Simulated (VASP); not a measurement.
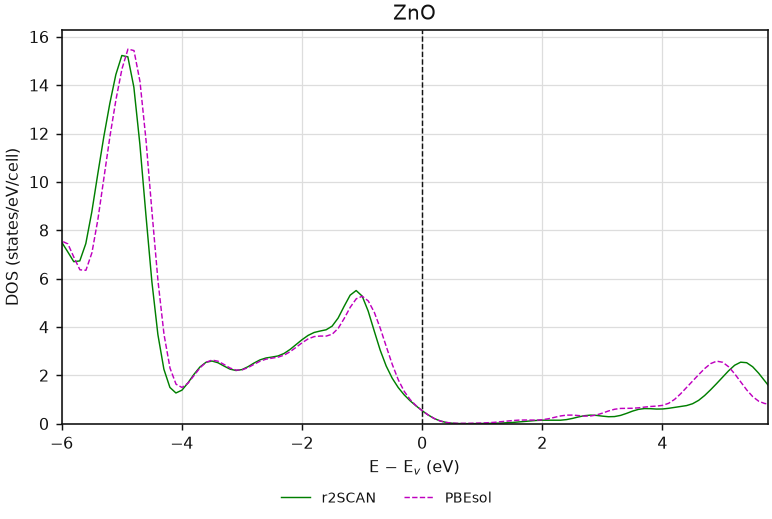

Total densities of states of ZnO, space group P6_3/mmc (No. 194), 4 atoms in the cell (a = 3.288 Å, c = 7.130 Å (hexagonal axes)), by two methods on the same cell. The DOS curves are built from the levels of the k mesh with Gaussians 0.55 eV wide, which also blur the band edges; ripples of that width can come from the mesh. Each is counted from its own valence-band top.

### How do the methods compare?

r2SCAN gives a gap of 1.13 eV and PBEsol gives a gap of 0.75 eV.

Settings. r2SCAN: VASP PAW PBE potentials, release 64 (Zn, O), no spin polarisation, no spin-orbit coupling, 10×10×4 k mesh, 520 eV cutoff, Gaussian smearing of 0.02 eV (VASP 6.6.1). PBEsol: VASP PAW PBE potentials, release 64 (Zn, O), no spin polarisation, no spin-orbit coupling, 10×10×4 k mesh, 520 eV cutoff, Gaussian smearing of 0.02 eV (VASP 6.6.1).

Gaps are the smallest over all k points computed. The PAW data sets were made with another functional. LDA, GGA and most meta-GGA functionals understate gaps. The usual form of ZnO is wurtzite. The cell is at −4 GPa in r2SCAN.

Wall-clock times with 4 atoms in the input: PBEsol band structure, 61 s; r2SCAN band structure, 4.1 min. They ran on one MPI rank of Intel Xeon 6975P-C (Granite Rapids). Launch command: `mpirun -np 1 vasp_std > vasp.out`. The times give a sense of scale, and aren't a controlled comparison. The hosts were shared with other jobs, which can slow a run.
